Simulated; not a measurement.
**Run report: ZnO, geometry relaxation (part 2 of 2)**

Continued. System: ZnO (P6₃mc, 4 atoms in the cell). Method: DFT PBE, scalar-relativistic, plane waves, PAW, no spin polarisation; cutoff 420 eV, 12×12×6 k-mesh, Gaussian smearing of 0.02 eV. The structure derives from an entry of the Crystallography Open Database.

Geometry of the input (Å; fractional positions):
```
3.2493  0.0000  0.0000
-1.6247  2.8140  0.0000
0.0000  0.0000  5.2057
Zn 0.3333  0.6667  0.5000
Zn 0.6667  0.3333  0.0000
O  0.6667  0.3333  0.3790
O  0.3333  0.6667  0.8790
```

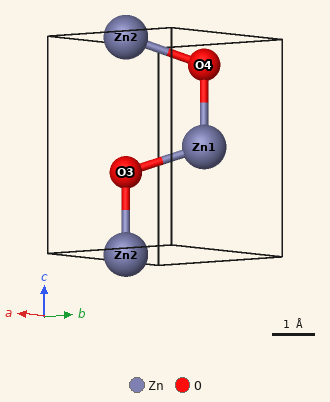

The geometry at step 3 of the log (ball-and-stick view of the cell of the calculation, seen at an oblique angle; atoms are numbered from 1 in the order of the input).

The program's output, continued:
```
SCF iter   1: F=—  HF=-7773.691551 eV  |F-HF|=—  |Δ(HF+E_count)|=         —  Δρ=5.30e-4  dr2=1.13e-5  ethr=2.29e-7  ⟨swp⟩=3.1  Hψ=11839  notcnv=0
preconditioner: auto → Resta (q_TF=auto, 2.590 Å⁻¹)  ε∞=7.5  [insulator: Δε(μ)=0.749 eV  Ē_g=12.469 eV  σ=0.020 eV  W_gap=1.00  n_scr=22 (ndim 8)  ℏωp=31.8 eV  f_vac=0.041  D(μ)=0.00/eV (n_scr^D=0)  ε∞_Penn≈7.5]
SCF iter   2: F=—  HF=-7773.692701 eV  |F-HF|=—  |Δ(HF+E_count)|=   1.15e-3  Δρ=2.83e-4  dr2=6.44e-6  ethr=3.15e-8  ⟨swp⟩=2.0  Hψ=3040  notcnv=0
SCF iter   3: F=—  HF=-7773.692995 eV  |F-HF|=—  |Δ(HF+E_count)|=   2.94e-4  Δρ=1.19e-4  dr2=6.00e-7  ethr=1.79e-8  ⟨swp⟩=2.9  Hψ=3294  notcnv=0
SCF iter   4: F=—  HF=-7773.693064 eV  |F-HF|=—  |Δ(HF+E_count)|=   6.87e-5  Δρ=1.82e-5  dr2=9.39e-8  ethr=1.67e-9  ⟨swp⟩=2.0  Hψ=3040  notcnv=0
SCF iter   5: F=—  HF=-7773.693064 eV  |F-HF|=—  |Δ(HF+E_count)|=   4.55e-8  Δρ=4.22e-6  dr2=1.56e-9  ethr=2.61e-10  ⟨swp⟩=2.0  Hψ=2888  notcnv=0
SCF iter   6: F=—  HF=-7773.693064 eV  |F-HF|=—  |Δ(HF+E_count)|=   4.25e-8  Δρ=2.31e-6  dr2=1.18e-9  ethr=4.32e-12  ⟨swp⟩=2.0  Hψ=3040  notcnv=0
SCF iter   7: F=-7773.693064 eV  HF=-7773.693064 eV  |F-HF|=7.19e-11  |Δ(HF+E_count)|=   1.21e-8  Δρ=2.41e-7  dr2=1.90e-11  ethr=1.00e-12  ⟨swp⟩=3.3  Hψ=7703  notcnv=0
SCF 6 converged in 7 iterations: F = -7773.693064 eV  dr2 = 1.90e-11
relax step   6: F+E_penalty+E_count = -7773.69306403 eV  Δ(F+E_penalty+E_count) = -8.475e-3 eV  max|allowed force component| = 4.924e-4 eV/Å  Δτ_max = 0.0000 Å  P = +0.246 GPa  Ω = 49.212 Å³  stress off target by 3.04e-1 GPa  SCF on the basis re-selected at this cell (its energy is not comparable with the rows above)  (7 SCF iters)
basis re-selected at this cell: Δ(F+E_penalty+E_count) = -8.475e-3 eV, ΔP = +0.243 GPa vs the last step (what re-selecting the basis moved, of the pressure what is left beyond the Pulay correction that the steps carried, after the strain that the cell walked since its last selection, with what the two solves' SCF thresholds leave and, on support functions, any second-order correction that the steps lacked; it is no measure of the basis error at this ecutwfc). This SCF's stress stands 3.04e-1 GPa from its target on what of the cell is left free (relax.cell.stress_tol is 5.00e-2 GPa) and its largest allowed force component is 4.92e-4 eV/Å (relax.f_tol is 5.00e-3 eV/Å): not within both, so this SCF does not close the relaxation
Crystal: 4 atoms, lattice volume = 49.303 Å³
iter 1 solved again at ethr=5.48e-8 eV; its pass at ethr=3.10e-3 eV (dr2=1.97e-5 eV) is discarded
SCF iter   1: F=—  HF=-7773.692707 eV  |F-HF|=—  |Δ(HF+E_count)|=         —  Δρ=2.16e-4  dr2=1.71e-5  ethr=5.48e-8  ⟨swp⟩=2.0  Hψ=8211  notcnv=0
preconditioner: auto → Resta (q_TF=auto, 2.589 Å⁻¹)  ε∞=7.5  [insulator: Δε(μ)=0.742 eV  Ē_g=12.455 eV  σ=0.020 eV  W_gap=1.00  n_scr=22 (ndim 8)  ℏωp=31.7 eV  f_vac=0.043  D(μ)=0.00/eV (n_scr^D=0)  ε∞_Penn≈7.5]
SCF iter   2: F=—  HF=-7773.692738 eV  |F-HF|=—  |Δ(HF+E_count)|=   3.04e-5  Δρ=7.80e-5  dr2=1.93e-6  ethr=4.74e-8  ⟨swp⟩=2.0  Hψ=2920  notcnv=0
SCF iter   3: F=—  HF=-7773.692737 eV  |F-HF|=—  |Δ(HF+E_count)|=   2.43e-7  Δρ=4.11e-5  dr2=8.67e-7  ethr=6.43e-10  ⟨swp⟩=5.5  Hψ=7731  notcnv=0
SCF iter   4: F=-7773.692737 eV  HF=-7773.692737 eV  |F-HF|=4.71e-8  |Δ(HF+E_count)|=   1.19e-7  Δρ=2.29e-5  dr2=1.86e-7  ethr=6.43e-10  ⟨swp⟩=3.0  Hψ=7185  notcnv=0
SCF 7 converged in 4 iterations: F = -7773.692737 eV  dr2 = 1.86e-7
relax step   7: F+E_penalty+E_count = -7773.69273742 eV  Δ(F+E_penalty+E_count) = +3.266e-4 eV  max|allowed force component| = 7.805e-4 eV/Å  Δτ_max = 0.0004 Å  P = +0.004 GPa  Ω = 49.303 Å³  energy of the carried Pulay correction = -4.030e-4 eV  (4 SCF iters, dr2 threshold 2.32e-7 eV, accepted)
iter 1 solved again at ethr=1.41e-7 eV; its pass at ethr=3.10e-3 eV (dr2=5.07e-5 eV) is discarded
SCF iter   1: F=—  HF=-7773.693095 eV  |F-HF|=—  |Δ(HF+E_count)|=         —  Δρ=2.80e-5  dr2=2.07e-7  ethr=1.41e-7  ⟨swp⟩=3.1  Hψ=11955  notcnv=0
preconditioner: auto → Resta (q_TF=auto, 2.589 Å⁻¹)  ε∞=7.5  [insulator: Δε(μ)=0.744 eV  Ē_g=12.457 eV  σ=0.020 eV  W_gap=1.00  n_scr=22 (ndim 8)  ℏωp=31.7 eV  f_vac=0.043  D(μ)=0.00/eV (n_scr^D=0)  ε∞_Penn≈7.5]
SCF iter   2: F=—  HF=-7773.693130 eV  |F-HF|=—  |Δ(HF+E_count)|=   3.56e-5  Δρ=1.50e-5  dr2=6.02e-8  ethr=5.75e-10  ⟨swp⟩=2.0  Hψ=3053  notcnv=0
SCF iter   3: F=—  HF=-7773.693130 eV  |F-HF|=—  |Δ(HF+E_count)|=   4.93e-8  Δρ=9.55e-6  dr2=3.22e-8  ethr=1.67e-10  ⟨swp⟩=2.5  Hψ=2879  notcnv=0
SCF iter   4: F=—  HF=-7773.693130 eV  |F-HF|=—  |Δ(HF+E_count)|=   1.64e-8  Δρ=3.47e-6  dr2=2.85e-9  ethr=8.95e-11  ⟨swp⟩=2.0  Hψ=2885  notcnv=0
SCF iter   5: F=—  HF=-7773.693130 eV  |F-HF|=—  |Δ(HF+E_count)|=   2.01e-9  Δρ=1.29e-6  dr2=6.72e-10  ethr=7.93e-12  ⟨swp⟩=2.0  Hψ=2756  notcnv=0
SCF iter   6: F=—  HF=-7773.693130 eV  |F-HF|=—  |Δ(HF+E_count)|=   1.23e-9  Δρ=1.14e-6  dr2=5.26e-10  ethr=1.87e-12  ⟨swp⟩=2.0  Hψ=2953  notcnv=0
SCF iter   7: F=-7773.693130 eV  HF=-7773.693130 eV  |F-HF|=9.09e-12  |Δ(HF+E_count)|=  4.55e-12  Δρ=1.12e-7  dr2=4.29e-12  ethr=1.00e-12  ⟨swp⟩=3.1  Hψ=7661  notcnv=0
SCF 8 converged in 7 iterations: F = -7773.693130 eV  dr2 = 4.29e-12
relax step   8: F+E_penalty+E_count = -7773.69313038 eV  Δ(F+E_penalty+E_count) = -3.930e-4 eV  max|allowed force component| = 7.054e-4 eV/Å  Δτ_max = 0.0000 Å  P = +0.009 GPa  Ω = 49.303 Å³  stress off target by 2.14e-2 GPa  SCF on the basis re-selected at this cell (its energy is not comparable with the rows above)  (7 SCF iters)
basis re-selected at this cell: Δ(F+E_penalty+E_count) = -3.930e-4 eV, ΔP = +0.004 GPa vs the last step (what re-selecting the basis moved, of the pressure what is left beyond the Pulay correction that the steps carried, after the strain that the cell walked since its last selection, with what the two solves' SCF thresholds leave and, on support functions, any second-order correction that the steps lacked; it is no measure of the basis error at this ecutwfc). This SCF's stress stands 2.14e-2 GPa from its target on what of the cell is left free (relax.cell.stress_tol is 5.00e-2 GPa) and its largest allowed force component is 7.05e-4 eV/Å (relax.f_tol is 5.00e-3 eV/Å): within both
SCF converged after 7 iterations
Free energy (F): -7773.693130 eV
Harris-Foulkes:  -7773.693130 eV  (|F-HF|=9.09e-12)
Internal energy: -7773.693130 eV  (E = F + TS)
E sigma→0 (E₀):  -7773.693130 eV
Fermi energy:    7.080441 eV
--- Per-component energies (eV) ---
  E_band       = 50.897944
  E_kinetic    = 610.038478
  E_local      = -4056.037456  (includes V_loc(G=0)·N_el)
  E_nonlocal   = 1335.254134
  E_hartree    = 1665.277865
  E_xc         = -419.301142
  E_vxc        = -288.963319  (∫ρ·V_xc dr)
  E_paw        = -3980.682826  (= ΣΔE_a)
  E_vpaw       = -879.953829  (= ΣTr[D̂ρ^β])
  E_aug_tail   = 0.004160  (compensation charges beyond the density's cutoff)
  E_ewald      = -2928.246342
  E_smearing   = -0.000000  (= −TS)
  E_closure    = -0.000000  (closes the sum)
  Σ components = -7773.693130   (vs F -7773.693130, Δ=0.00e0)
--- Forces (eV/Å), atoms counted from 1 ---
  atom   1  Zn     0.00000000     0.00000000    -0.00070434
  atom   2  Zn    -0.00000000    -0.00000000    -0.00070434
  atom   3  O      0.00000000     0.00000000     0.00070651
  atom   4  O      0.00000000    -0.00000000     0.00070651
  max |Σ_I F_I| component: 4.35e-6 eV/Å
--- Stress (GPa, compression-positive) ---
        0.002167      -0.000000       0.000000
       -0.000000       0.002167      -0.000000
        0.000000      -0.000000       0.021434
  P = ⅓ Tr σ = 0.0086 GPa (0.086 kbar)
--- Band table (eV; the first three rows and the last of 76) ---
  k-point 0: bands = ["-11.0941", "-10.4249", "1.1632", "1.1632", "1.2023", "1.3418", "1.3450", "1.3450", "2.2373", "2.2373", "2.4293", "2.4293", "2.6959", "5.9578", "5.9578", "6.6291", "6.7082", "6.7082", "7.4523", "11.8226", "14.7850", "19.4642"]
  k-point 1: bands = ["-11.0514", "-10.4720", "1.1587", "1.1699", "1.1699", "1.2080", "1.3267", "1.3267", "2.2548", "2.2548", "2.4217", "2.4217", "3.0133", "6.0092", "6.0092", "6.0663", "6.6592", "6.6592", "8.0986", "11.5881", "14.9976", "19.4701"]
  k-point 2: bands = ["-10.9334", "-10.5990", "1.0390", "1.0631", "1.1919", "1.1919", "1.2817", "1.2817", "2.2995", "2.2995", "2.3966", "2.3966", "3.6946", "5.2790", "6.1487", "6.1487", "6.5243", "6.5243", "9.0854", "10.9607", "15.6174", "18.0245"]
  k-point 75: bands = ["-10.2939", "-10.2939", "1.1880", "1.1880", "1.3848", "1.3848", "1.8916", "1.8916", "2.2458", "2.2458", "2.7231", "2.7231", "3.0718", "3.0718", "4.1304", "4.1304", "5.5242", "5.5242", "14.5135", "14.5135", "14.6694", "14.6694"]
--- Relaxed structure (6 steps of the walk, 6 accepted, 2 SCFs on fresh bases) ---
  F+E_penalty+E_count = -7773.69313038 eV   max|allowed force component| = 7.054e-4 eV/Å   (the final SCF, on the basis selected at the relaxed cell)
  cell:  # Å, volume = 49.3030 Å³
    - [3.2794963784975018, -6.446599752604367e-33, 1.1511785272507796e-34]
    - [-1.6397481892487509, 2.840127175397903, 1.3600687832460485e-18]
    - [1.8443005156597752e-34, 2.516049890639362e-18, 5.293319643246611]
  atoms:
    - { symbol: Zn, position: [0.33333333333333337, 0.6666666666666667, 0.4999697863737077] }
    - { symbol: Zn, position: [0.6666666666666667, 0.33333333333333337, -3.0213626292333882e-5] }
    - { symbol: O, position: [0.6666666666666667, 0.33333333333333337, 0.37904021362629237] }
    - { symbol: O, position: [0.33333333333333337, 0.6666666666666667, 0.8790402136262924] }
```

Trajectory as extended XYZ (Å, eV, eV/Å), 8 frames, from step=1 to step=8:
```
4
Lattice="3.2493 0.0000 0.0000 -1.6247 2.8140 0.0000 0.0000 0.0000 5.2057" Properties=species:S:1:pos:R:3:forces:R:3 step=1 energy=-7773.66660 pressure_GPa=4.91
Zn    0.0000    1.8760    2.6029    0.0000   0.0000  -0.0698
Zn    1.6247    0.9380    0.0000    0.0000   0.0000  -0.0698
O     1.6247    0.9380    1.9730    0.0000   0.0000   0.0698
O     0.0000    1.8760    4.5759    0.0000   0.0000   0.0698
4
Lattice="3.2632 0.0000 0.0000 -1.6316 2.8260 0.0000 0.0000 0.0000 5.2534" Properties=species:S:1:pos:R:3:forces:R:3 step=2 energy=-7773.68238 pressure_GPa=2.24
Zn    0.0000    1.8840    2.6284    0.0000   0.0000  -0.0440
Zn    1.6316    0.9420    0.0017    0.0000   0.0000  -0.0440
O     1.6316    0.9420    1.9894    0.0000   0.0000   0.0441
O     0.0000    1.8840    4.6161    0.0000   0.0000   0.0441
4
Lattice="3.2758 0.0000 0.0000 -1.6379 2.8369 0.0000 0.0000 0.0000 5.2911" Properties=species:S:1:pos:R:3:forces:R:3 step=3 energy=-7773.68464 pressure_GPa=0.12
Zn    0.0000    1.8913    2.6479    0.0000   0.0000  -0.0233
Zn    1.6379    0.9456    0.0023    0.0000   0.0000  -0.0233
O     1.6379    0.9456    2.0030    0.0000   0.0000   0.0233
O     0.0000    1.8913    4.6486    0.0000   0.0000   0.0233
4
Lattice="3.2769 0.0000 0.0000 -1.6385 2.8379 0.0000 0.0000 0.0000 5.2882" Properties=species:S:1:pos:R:3:forces:R:3 step=4 energy=-7773.68471 pressure_GPa=0.10
Zn    0.0000    1.8919    2.6447    0.0000   0.0000  -0.0101
Zn    1.6385    0.9460    0.0006    0.0000   0.0000  -0.0101
O     1.6385    0.9460    2.0037    0.0000   0.0000   0.0102
O     0.0000    1.8919    4.6478    0.0000   0.0000   0.0102
4
Lattice="3.2782 0.0000 0.0000 -1.6391 2.8390 0.0000 0.0000 0.0000 5.2877" Properties=species:S:1:pos:R:3:forces:R:3 step=5 energy=-7773.68459 pressure_GPa=0.00
Zn    0.0000    1.8927    2.6433    0.0000   0.0000  -0.0002
Zn    1.6391    0.9463   -0.0006    0.0000   0.0000  -0.0002
O     1.6391    0.9463    2.0047    0.0000   0.0000   0.0002
O     0.0000    1.8927    4.6486    0.0000   0.0000   0.0002
4
Lattice="3.2782 0.0000 0.0000 -1.6391 2.8390 0.0000 0.0000 0.0000 5.2877" Properties=species:S:1:pos:R:3:forces:R:3 step=6 energy=-7773.69306 pressure_GPa=0.25
Zn    0.0000    1.8927    2.6433    0.0000   0.0000  -0.0005
Zn    1.6391    0.9463   -0.0006    0.0000   0.0000  -0.0005
O     1.6391    0.9463    2.0047    0.0000   0.0000   0.0005
O     0.0000    1.8927    4.6486    0.0000   0.0000   0.0005
4
Lattice="3.2795 0.0000 0.0000 -1.6397 2.8401 0.0000 0.0000 0.0000 5.2933" Properties=species:S:1:pos:R:3:forces:R:3 step=7 energy=-7773.69274 pressure_GPa=0.00
Zn    0.0000    1.8934    2.6465    0.0000   0.0000  -0.0008
Zn    1.6397    0.9467   -0.0002    0.0000   0.0000  -0.0008
O     1.6397    0.9467    2.0064    0.0000   0.0000   0.0007
O     0.0000    1.8934    4.6530    0.0000   0.0000   0.0007
4
Lattice="3.2795 0.0000 0.0000 -1.6397 2.8401 0.0000 0.0000 0.0000 5.2933" Properties=species:S:1:pos:R:3:forces:R:3 step=8 energy=-7773.69313 pressure_GPa=0.01
Zn    0.0000    1.8934    2.6465    0.0000   0.0000  -0.0007
Zn    1.6397    0.9467   -0.0002    0.0000   0.0000  -0.0007
O     1.6397    0.9467    2.0064    0.0000   0.0000   0.0007
O     0.0000    1.8934    4.6530    0.0000   0.0000   0.0007
```

Key numbers:

```csv
quantity,value
outcome,converged
space group (tolerance 0.01 Å),P6₃mc (186)
electrons treated,36
free energy,−7773.6931 eV
Fermi energy,7.080 eV
gap on the k-point mesh,0.74 eV
pressure,0.01 GPa
final volume,49.30 Å³
largest force (length of the vector) at the end,0.001 eV/Å
final cell,"a = 3.279 Å, b = 3.279 Å, c = 5.293 Å, α = 90.00°, β = 90.00°, γ = 120.00°"
hardware,"1 thread of Intel Xeon (Granite Rapids), 192 GiB of memory available, shared host"
wall time,36 s
peak memory,0.42 GiB
```
